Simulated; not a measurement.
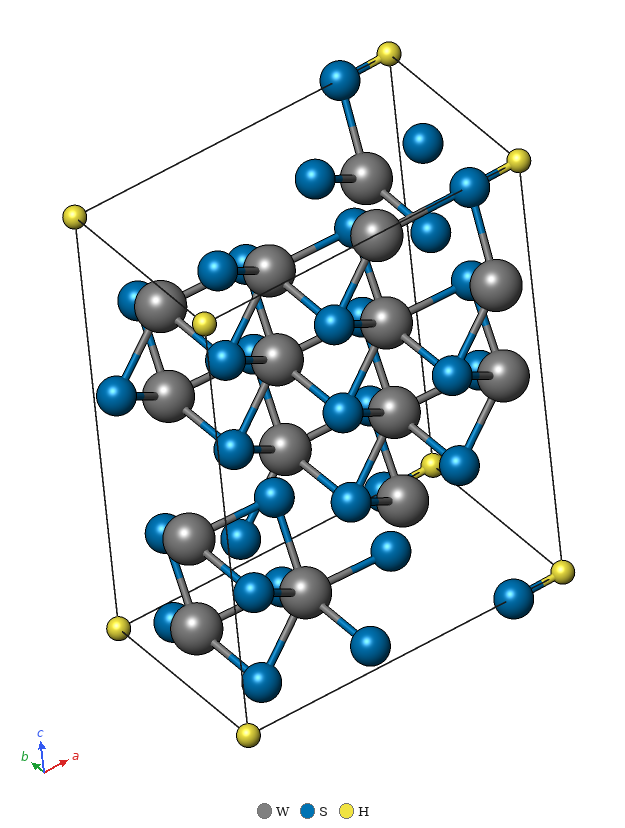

The structure above is drawn in ball-and-stick style and viewed slightly off an axis. One simulation cell is framed, with atoms on its boundary repeated. Cell: a = 9.995 Å, b = 9.995 Å, c = 9.995 Å, α = 70.19°, β = 70.19°, γ = 70.19°.

The formula is HW13S26. Apart from translations it has no symmetry (space group P1). Cell content 1 H, 13 W, 26 S; Z = 1. W is linked to six S in a distorted trigonal prismatic arrangement at about 2.4 to 2.7 Å. H bonds to one S at about 1.4 Å. Not all metal-metal contacts are counted. The bonds build HW13S26 layers parallel to (111).

The structure was taken from a structure listed in the Materials Project, repeated into a supercell with a point defect put in. The atoms were relaxed in a fixed cell with the program, DFT PBE, scalar-relativistic, plane waves, PAW.

Time and hardware: the PBE relaxation behind this (40 atoms in its input) took 16 min of wall time on 4 threads of Intel Xeon 6975P-C (Granite Rapids), with a peak memory of 3.8 GiB. The host was shared, and the program was a development build.
